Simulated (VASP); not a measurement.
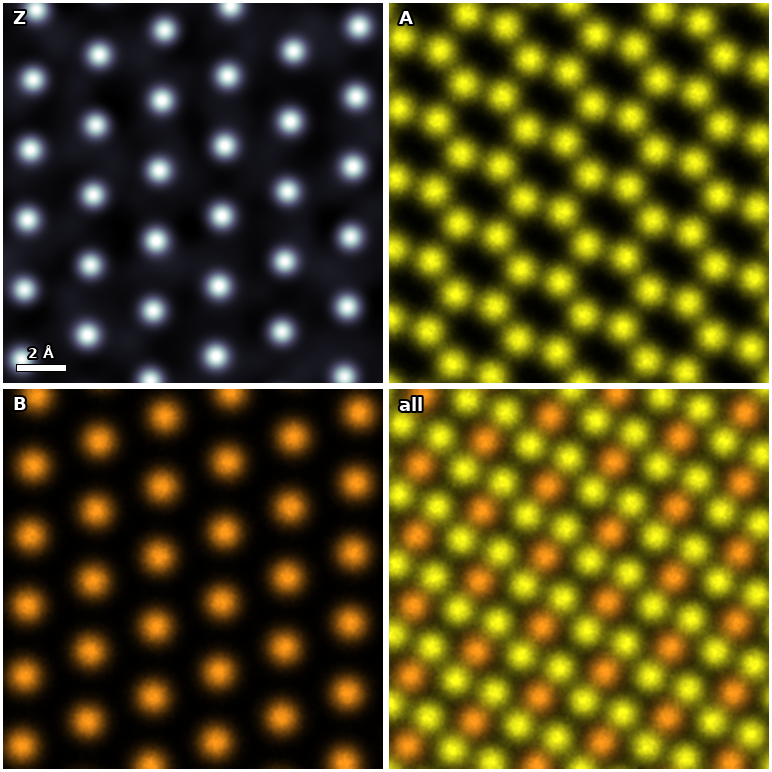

HfO₂ (P4_2/mnm, No. 136) along [100]. Panel Z: Simulation: incoherent imaging, intensity Z^1.8 per atom, probe width 0.87 Å, thin sample. The probe carries 15 % of its weight in a tail 2.5 times as wide. The speckle of an amorphous layer was added. The other panels are simulated element maps (the number of atoms of one element along the beam, blurred by 1.1 Å, with counting noise; each on its own scale, no channelling); the last overlays them. Structure: the end point of a relaxation with VASP Kohn-Sham DFT of a periodic cell, PBE, VASP PAW PBE potentials, hard in VASP 6.6.1.

```
Hf O
1.0
     4.85913    0.00000    0.00000
     0.00000    4.85913    0.00000
     0.00000    0.00000    3.22421
Hf O
2 4
Cartesian
  2.4296 2.4296 1.6121
  0.0000 0.0000 0.0000
  3.9131 0.9460 1.6121
  3.3756 3.3756 0.0000
  1.4835 1.4835 0.0000
  0.9460 3.9131 1.6121
```

Q: Which element does each lettered map show?

A: O, B: Hf. The projected cell (3.22 × 4.86 Å, 90°) holds 6 columns: 4 of O and 2 of Hf. No column is shared by two of the mapped elements.

Cost: the PBE cell relaxation behind this (6 atoms in its input) took 11 min (wall time) on one MPI rank of Intel Xeon Platinum 8488C (Sapphire Rapids). The command was `mpirun -np 1 vasp_std > vasp.out`. The host was shared with other jobs.
